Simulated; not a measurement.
System: SiS2, space group I-42d (No. 122), 6 atoms in the primitive cell.

```cif
data_structure
_symmetry_space_group_name_H-M 'P 1'
_symmetry_Int_Tables_number 1
_cell_length_a 5.8534
_cell_length_b 5.8534
_cell_length_c 5.8534
_cell_angle_alpha 123.298
_cell_angle_beta 123.298
_cell_angle_gamma 84.377
_cell_volume 134.03
loop_
_atom_site_label
_atom_site_type_symbol
_atom_site_fract_x
_atom_site_fract_y
_atom_site_fract_z
_atom_site_occupancy
S1 S 0.65799 0.62500 0.53299 1
S2 S 0.37500 0.90799 0.03299 1
S3 S 0.87500 0.34201 0.96701 1
S4 S 0.09201 0.12500 0.46701 1
Si1 Si 0.00000 0.00000 0.00000 1
Si2 Si 0.75000 0.25000 0.50000 1
```

Method: r2SCAN, all-electron LAPW, no spin polarisation, no spin-orbit coupling, 7×7×7 k mesh, Fermi-Dirac smearing of 0.05 eV.

What will the band structure and density of states look like? The path is Γ–X–Y–Σ–Γ–Z–Σ1–N.

A wide-gap semiconductor or insulator. The gap along this path is 3.55 eV and indirect, from the valence-band top at Σ to the conduction-band bottom at Γ; the smallest direct gap is 3.71 eV, at Γ. The top valence level at Σ is a single band, not degenerate (spin aside). The top valence band spans 0.6 eV and the lowest conduction band 1.0 eV. The direct gaps are 3.71 eV at Γ, 4.49 eV at X and 4.14 eV at Z.

LDA, GGA and most meta-GGA functionals understate gaps. The cell comes from a database of computed structures, and whether it is the stable form of this composition wasn't checked. In reduced coordinates of the cell that was run, X is (0, 0, 0.5), Y is (−0.205, 0.205, 0.5), Σ is (−0.353, 0.353, 0.353), Z is (0.5, 0.5, −0.5), Σ1 is (0.353, 0.647, −0.353) and N is (0, 0.5, 0).

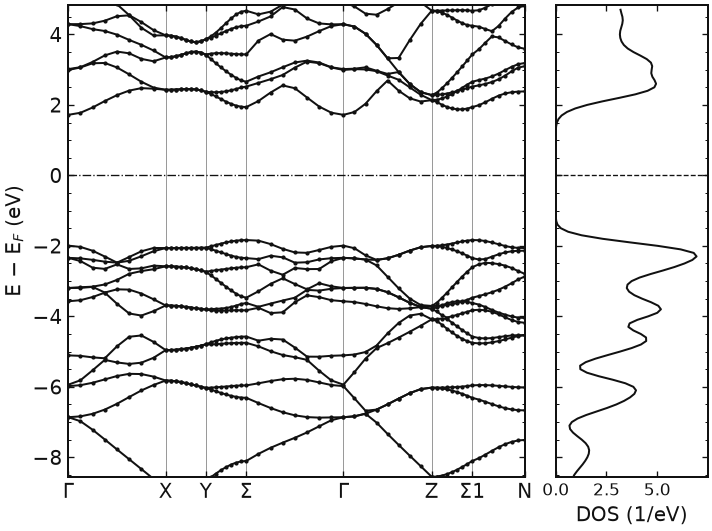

Band structure and density of states. Energies are counted from the Fermi level. The path runs straight from each named point to the next. The DOS curve is built from the levels of the k mesh with Gaussians 0.55 eV wide, which also blur the band edges; ripples of that width can come from the mesh.

Time and hardware: the r2SCAN band structure behind this (6 atoms in its input) took 54 s of wall time on 4 threads of Intel Xeon at 2.5 GHz (Skylake/Cascade Lake), with a peak memory of 0.73 GiB. Launch command: `dft run input.yaml --threads 4 --pin off --max-ram 12288MiB --backend cpu --events-out ev --progress --plain --runs-dir out`. The host was shared, and the program was a development build.
